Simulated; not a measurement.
## Ta4HN4: geometry relaxation (part 3 of 3)

The same run, continued: Ta4HN4 (slab, 9 atoms in the cell); DFT r2SCAN, scalar-relativistic, plane waves, PAW, no spin polarisation; cutoff 500 eV, 9×9×1 k-mesh, Gaussian smearing of 0.1 eV. The structure derives from an entry of the Crystallography Open Database. The input holds or restrains some coordinates. It belongs to a series of runs on one base structure; here: H put at a hollow N-N site.

Geometry of the input (Å; fractional positions):
```
3.1088  0.0000  0.0000
0.0000  3.1088  0.0000
0.0000  0.0000  25.5948
Ta 0.0000  0.0000  0.3321
N  0.5000  0.5000  0.3321
Ta 0.5000  0.5000  0.4180
N  0.0000  0.0000  0.4180
Ta 0.0000  0.0000  0.5086
N  0.5000  0.5000  0.5037
Ta 0.5000  0.5000  0.5852
N  0.0000  0.0000  0.5994
H  1.0000  0.5000  0.6353
```

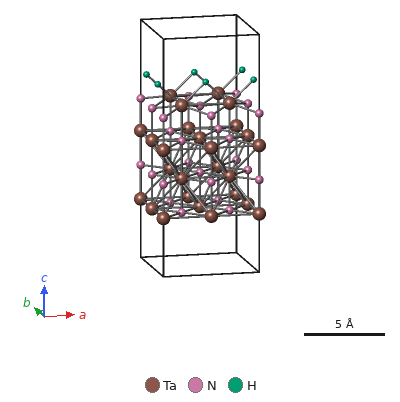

Figure 1. The geometry at step 5 of the log (ball-and-stick view of the 2 × 2 repeat of the cell, with the vacuum cut short, seen slightly off an axis).

## Output, continued
```
--- Per-component energies (eV) ---
  E_band       = -1437.236622
  E_kinetic    = 2003.385818
  E_local      = -91177.150306  (includes V_loc(G=0)·N_el)
  E_nonlocal   = 237.253311
  E_hartree    = 44616.499621
  E_xc         = -1064.437660
  E_vxc        = -1236.748117  (∫ρ·V_xc dr)
  E_paw        = -34206.542301  (= ΣΔE_a)
  E_vpaw       = -559.411248  (= ΣTr[D̂ρ^β])
  E_aug_tail   = -0.000068  (compensation charges beyond the density's cutoff)
  E_vtau       = 64.227110  (kinetic-family band-sum trace: ∫τ·v_τ [+ j·A + Jᵃ·Aᵃ] dr)
  E_efield     = 0.002147  (sawtooth field / dipole correction)
  E_vefield    = -1.805749  (∫n·V_field dr)
  E_ewald      = 38255.879460
  E_core_change = -3.143379  (= ΣΔE_core)
  E_smearing   = -0.023746  (= −TS)
  E_closure    = -0.000000  (closes the sum)
  Σ components = -41338.277103   (vs F -41338.277103, Δ=0.00e0)
--- Forces (eV/Å), atoms counted from 1 ---
  atom   1  Ta     0.00000000     0.00000000     2.28981843
  atom   2  N      0.00000000     0.00000000    -1.11483316
  atom   3  Ta     0.00000000     0.00000000     0.41211089
  atom   4  N      0.00000000     0.00000000    -1.57348125
  atom   5  Ta     0.00000000     0.00000000    -0.02632867
  atom   6  N      0.00000000     0.00000000     0.01912960
  atom   7  Ta     0.00000000     0.00000000    -0.01110217
  atom   8  N      0.00000000     0.00000000     0.00435791
  atom   9  H      0.00000000     0.00000000     0.00041635
  max |Σ_I F_I| component: 8.79e-5 eV/Å
--- Band table (eV; the first three rows and the last of 25) ---
  k-point 0: bands = ["-66.7998", "-66.7716", "-66.6371", "-66.5002", "-32.8806", "-32.7774", "-32.5823", "-32.5069", "-32.4973", "-32.4182", "-32.4029", "-32.3337", "-32.3261", "-32.2710", "-32.2471", "-32.2306", "-14.5781", "-13.7617", "-13.3660", "-12.5347", "-3.0707", "-2.7756", "-1.6378", "-0.8166", "-0.3709", "-0.3693", "-0.2409", "-0.0843", "-0.0840", "0.6585", "0.6603", "0.6943", "1.1708", "1.5355", "1.5444", "2.1498", "2.5779", "3.9878", "3.9891", "4.3840", "5.4121", "6.1003", "6.3182", "6.3423", "6.5875", "6.5914"]
  k-point 1: bands = ["-66.7973", "-66.7693", "-66.6345", "-66.4983", "-32.8688", "-32.7818", "-32.6184", "-32.5431", "-32.4869", "-32.4717", "-32.3940", "-32.3873", "-32.3208", "-32.2922", "-32.2538", "-32.2286", "-14.3934", "-13.5998", "-13.2040", "-12.3985", "-3.1926", "-2.8222", "-1.9632", "-1.4705", "-0.9640", "-0.7649", "-0.6533", "-0.4494", "-0.3252", "0.0953", "0.6483", "0.8626", "0.9350", "1.3308", "1.9447", "2.7064", "3.0793", "3.9070", "3.9850", "4.5620", "5.7838", "6.0505", "6.2664", "6.4863", "6.7540", "6.9900"]
  k-point 2: bands = ["-66.7911", "-66.7636", "-66.6279", "-66.4935", "-32.8599", "-32.8073", "-32.7225", "-32.6402", "-32.5602", "-32.5052", "-32.4603", "-32.3698", "-32.3667", "-32.3074", "-32.2507", "-32.2246", "-13.8959", "-13.1658", "-12.7710", "-12.0482", "-3.7542", "-3.2413", "-2.7174", "-2.2777", "-1.7926", "-1.6667", "-1.5603", "-1.2013", "-1.1768", "-0.9313", "-0.0728", "0.2234", "1.2027", "2.4822", "3.2080", "3.7297", "3.9513", "4.1997", "4.2736", "4.9590", "5.6573", "5.7156", "6.4251", "6.5000", "7.2915", "7.5293"]
  k-point 24: bands = ["-66.7608", "-66.7349", "-66.5966", "-66.4653", "-32.8973", "-32.8932", "-32.7899", "-32.7737", "-32.7036", "-32.6698", "-32.6630", "-32.6058", "-32.5581", "-32.5436", "-32.4957", "-32.3541", "-13.6545", "-13.0417", "-12.7350", "-12.0053", "-2.9089", "-2.6111", "-2.4075", "-2.3465", "-2.1424", "-1.4747", "-1.2660", "-1.2565", "-0.2568", "-0.1368", "0.0080", "0.2285", "0.6103", "1.3785", "1.5353", "4.1657", "4.3919", "4.7424", "6.6747", "6.7450", "7.3891", "7.4467", "8.3105", "8.3979", "8.4377", "8.4851"]
--- Relaxed structure (8 steps of the walk, 8 accepted, 0 SCFs on fresh bases) ---
  F+E_penalty+E_count = -41338.27710255 eV   max|allowed force component| = 2.638e-2 eV/Å
  atoms:
    - { symbol: Ta, position: [0.0, 0.0, 0.3320987212] }
    - { symbol: N, position: [0.5, 0.5, 0.3320987212] }
    - { symbol: Ta, position: [0.5, 0.5, 0.4179859485] }
    - { symbol: N, position: [0.0, 0.0, 0.4179859485] }
    - { symbol: Ta, position: [0.0, 0.0, 0.5042198197656391] }
    - { symbol: N, position: [0.5, 0.5, 0.5147520197974371] }
    - { symbol: Ta, position: [0.5, 0.5, 0.6028469573327198] }
    - { symbol: N, position: [0.0, 0.0, 0.5855908579856837] }
    - { symbol: H, position: [1.0, 0.5, 0.6539499483882105] }
```

## Trajectory as extended XYZ (Å, eV, eV/Å), 8 frames, from step=1 to step=8
```
9
Lattice="3.1088 0.0000 0.0000 0.0000 3.1088 0.0000 0.0000 0.0000 25.5948" Properties=species:S:1:pos:R:3:forces:R:3 step=1 energy=-41336.57217
Ta    0.0000    0.0000    8.5000    0.0000   0.0000   2.4198
N     1.5544    1.5544    8.5000    0.0000   0.0000  -1.5881
Ta    1.5544    1.5544   10.6983    0.0000   0.0000  -1.0011
N     0.0000    0.0000   10.6983    0.0000   0.0000  -0.0577
Ta    0.0000    0.0000   13.0174    0.0000   0.0000   0.1446
N     1.5544    1.5544   12.8932    0.0000   0.0000  -0.2645
Ta    1.5544    1.5544   14.9782    0.0000   0.0000   2.1169
N     0.0000    0.0000   15.3410    0.0000   0.0000  -2.5436
H     3.1088    1.5544   16.2610    0.0000   0.0000   0.7742
9
Lattice="3.1088 0.0000 0.0000 0.0000 3.1088 0.0000 0.0000 0.0000 25.5948" Properties=species:S:1:pos:R:3:forces:R:3 step=2 energy=-41337.39024
Ta    0.0000    0.0000    8.5000    0.0000   0.0000   2.4478
N     1.5544    1.5544    8.5000    0.0000   0.0000  -1.4702
Ta    1.5544    1.5544   10.6983    0.0000   0.0000  -0.3109
N     0.0000    0.0000   10.6983    0.0000   0.0000  -0.7293
Ta    0.0000    0.0000   12.9866    0.0000   0.0000  -0.1002
N     1.5544    1.5544   12.9353    0.0000   0.0000  -0.0451
Ta    1.5544    1.5544   15.0853    0.0000   0.0000   1.9037
N     0.0000    0.0000   15.1611    0.0000   0.0000  -2.3497
H     3.1088    1.5544   16.4490    0.0000   0.0000   0.6555
9
Lattice="3.1088 0.0000 0.0000 0.0000 3.1088 0.0000 0.0000 0.0000 25.5948" Properties=species:S:1:pos:R:3:forces:R:3 step=3 energy=-41337.97638
Ta    0.0000    0.0000    8.5000    0.0000   0.0000   2.4618
N     1.5544    1.5544    8.5000    0.0000   0.0000  -1.4465
Ta    1.5544    1.5544   10.6983    0.0000   0.0000  -0.0758
N     0.0000    0.0000   10.6983    0.0000   0.0000  -1.2496
Ta    0.0000    0.0000   12.9507    0.0000   0.0000  -1.5229
N     1.5544    1.5544   12.9573    0.0000   0.0000   0.8834
Ta    1.5544    1.5544   15.2180    0.0000   0.0000   0.9212
N     0.0000    0.0000   14.9662    0.0000   0.0000  -0.4177
H     3.1088    1.5544   16.5248    0.0000   0.0000   0.4462
9
Lattice="3.1088 0.0000 0.0000 0.0000 3.1088 0.0000 0.0000 0.0000 25.5948" Properties=species:S:1:pos:R:3:forces:R:3 step=4 energy=-41338.08267
Ta    0.0000    0.0000    8.5000    0.0000   0.0000   2.4003
N     1.5544    1.5544    8.5000    0.0000   0.0000  -1.2603
Ta    1.5544    1.5544   10.6983    0.0000   0.0000   0.1171
N     0.0000    0.0000   10.6983    0.0000   0.0000  -2.9361
Ta    0.0000    0.0000   12.7855    0.0000   0.0000   1.3046
N     1.5544    1.5544   13.1138    0.0000   0.0000  -0.4107
Ta    1.5544    1.5544   15.4103    0.0000   0.0000  -0.7259
N     0.0000    0.0000   14.8181    0.0000   0.0000   1.7147
H     3.1088    1.5544   16.7082    0.0000   0.0000  -0.2026
9
Lattice="3.1088 0.0000 0.0000 0.0000 3.1088 0.0000 0.0000 0.0000 25.5948" Properties=species:S:1:pos:R:3:forces:R:3 step=5 energy=-41338.21844
Ta    0.0000    0.0000    8.5000    0.0000   0.0000   2.4050
N     1.5544    1.5544    8.5000    0.0000   0.0000  -1.2470
Ta    1.5544    1.5544   10.6983    0.0000   0.0000   0.3091
N     0.0000    0.0000   10.6983    0.0000   0.0000  -1.4848
Ta    0.0000    0.0000   12.9084    0.0000   0.0000  -0.3219
N     1.5544    1.5544   13.1041    0.0000   0.0000   0.4285
Ta    1.5544    1.5544   15.4018    0.0000   0.0000   0.5067
N     0.0000    0.0000   14.9846    0.0000   0.0000   0.0358
H     3.1088    1.5544   16.8439    0.0000   0.0000  -0.6310
9
Lattice="3.1088 0.0000 0.0000 0.0000 3.1088 0.0000 0.0000 0.0000 25.5948" Properties=species:S:1:pos:R:3:forces:R:3 step=6 energy=-41338.27630
Ta    0.0000    0.0000    8.5000    0.0000   0.0000   2.2932
N     1.5544    1.5544    8.5000    0.0000   0.0000  -1.1206
Ta    1.5544    1.5544   10.6983    0.0000   0.0000   0.4146
N     0.0000    0.0000   10.6983    0.0000   0.0000  -1.5944
Ta    0.0000    0.0000   12.9050    0.0000   0.0000  -0.0340
N     1.5544    1.5544   13.1738    0.0000   0.0000   0.0147
Ta    1.5544    1.5544   15.4360    0.0000   0.0000  -0.0995
N     0.0000    0.0000   14.9816    0.0000   0.0000   0.1271
H     3.1088    1.5544   16.7399    0.0000   0.0000  -0.0034
9
Lattice="3.1088 0.0000 0.0000 0.0000 3.1088 0.0000 0.0000 0.0000 25.5948" Properties=species:S:1:pos:R:3:forces:R:3 step=7 energy=-41338.27710
Ta    0.0000    0.0000    8.5000    0.0000   0.0000   2.2894
N     1.5544    1.5544    8.5000    0.0000   0.0000  -1.1148
Ta    1.5544    1.5544   10.6983    0.0000   0.0000   0.4120
N     0.0000    0.0000   10.6983    0.0000   0.0000  -1.5734
Ta    0.0000    0.0000   12.9054    0.0000   0.0000  -0.0263
N     1.5544    1.5544   13.1750    0.0000   0.0000   0.0192
Ta    1.5544    1.5544   15.4297    0.0000   0.0000  -0.0108
N     0.0000    0.0000   14.9881    0.0000   0.0000   0.0045
H     3.1088    1.5544   16.7377    0.0000   0.0000   0.0003
9
Lattice="3.1088 0.0000 0.0000 0.0000 3.1088 0.0000 0.0000 0.0000 25.5948" Properties=species:S:1:pos:R:3:forces:R:3 step=8 energy=-41338.27710
Ta    0.0000    0.0000    8.5000    0.0000   0.0000   2.2898
N     1.5544    1.5544    8.5000    0.0000   0.0000  -1.1148
Ta    1.5544    1.5544   10.6983    0.0000   0.0000   0.4121
N     0.0000    0.0000   10.6983    0.0000   0.0000  -1.5735
Ta    0.0000    0.0000   12.9054    0.0000   0.0000  -0.0264
N     1.5544    1.5544   13.1750    0.0000   0.0000   0.0191
Ta    1.5544    1.5544   15.4297    0.0000   0.0000  -0.0110
N     0.0000    0.0000   14.9881    0.0000   0.0000   0.0044
H     3.1088    1.5544   16.7377    0.0000   0.0000   0.0004
```

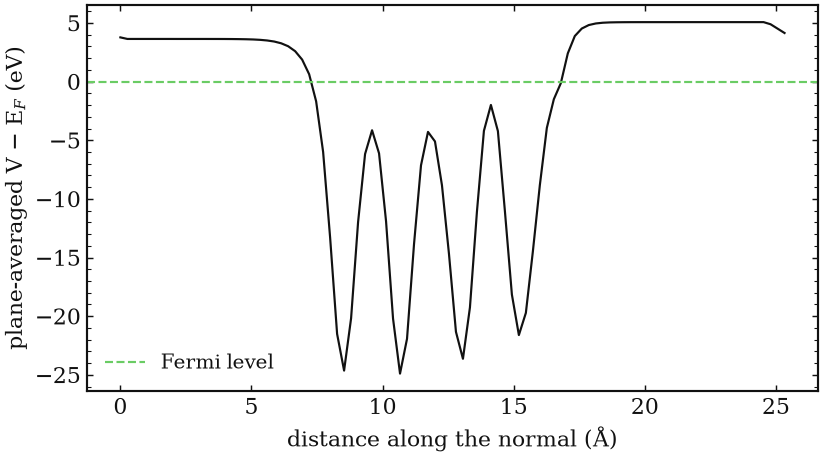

Figure 2. Plane average of the electrostatic potential energy of an electron across the cell, from the Fermi level. The vacuum level lies 5.08 eV above the Fermi level on the upper side and 3.64 eV on the lower.

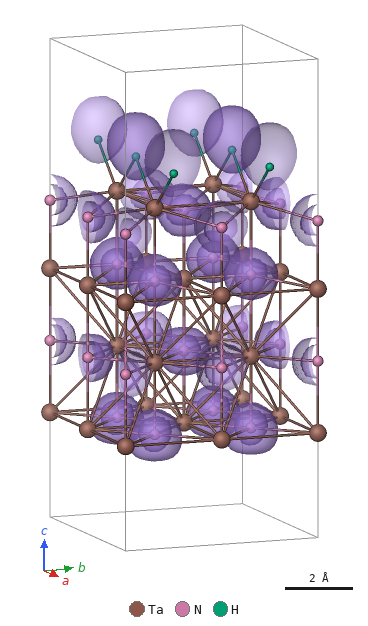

Figure 3. Isosurface of the electron localisation function at 0.75 (purple), seen slightly off an axis. Only the valence region is drawn (cores and ρ < 0.01 e/Å³ removed). Sticks mark near contacts. Along the contacts the grid gives the following. Ta–H (2.03 Å): the ELF climbs to about 1 towards the hydrogen, as it does in any bond to H. Ta–N (2.08 Å): the ELF is about 0.30 at the midpoint (a polar contact without a shared pair, in a metal). The fields are those of the smooth PAW valence density.

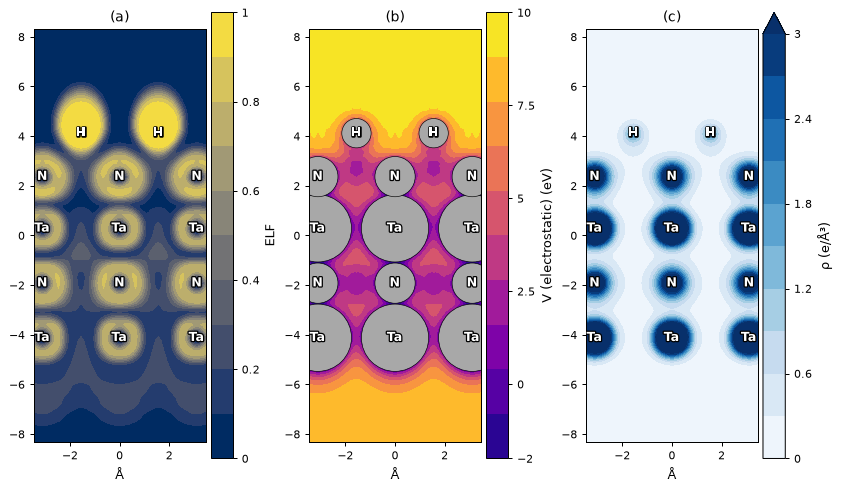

Figure 4. (a) ELF; (b) electrostatic potential (local pseudopotential plus Hartree) felt by an electron; (c) valence electron density on the (100) plane of the calculation cell, a cut from vacuum to vacuum. Grey discs, where drawn, cover atomic cores. Ta–N (2.08 Å): ρ is about 0.8 e/Å³ halfway; the ELF is about 0.30 at the midpoint (a polar contact without a shared pair, in a metal). Ta–Ta (3.11 Å): ρ at the midpoint is about 0.23 e/Å³; the ELF is about 0.20 at the midpoint; no shared electron pair. Ta–N (2.20 Å): the density is about 0.58 e/Å³ at the midpoint; the ELF is about 0.20 at the midpoint (no shared pair; the contact is polar). The density dies away to nearly zero in the vacuum. The strong features right at Ta lie inside the PAW spheres (semicore, d or f shells) and say nothing about bonding.

## Key numbers

| quantity | value |
| --- | --- |
| outcome | converged under the restraints of the input |
| electrons treated | 73 |
| free energy | −41338.2771 eV |
| work function, top face | 5.08 eV |
| work function, bottom face | 3.64 eV |
| Fermi energy | 4.659 eV |
| gap on the k-point mesh | none (metallic) |
| final volume | 247.37 Å³ |
| work function (upper face) | 5.08 eV |
| largest force (length of the vector) at the end, held atoms and coordinates included | 2.290 eV/Å |
| wall time | 2 min (CPU time 3.9 min) |
| peak memory | 1.1 GiB |

The program warns: the exchange-correlation potential is rough where the density is thin. Spin–orbit coupling is left out, which matters for Ta. The cell holds an odd number of electrons but the run has no spin polarisation.

Hardware used: 2 threads of AMD EPYC 9R45 (Zen 5). The host was shared with other jobs. The program was a development build.
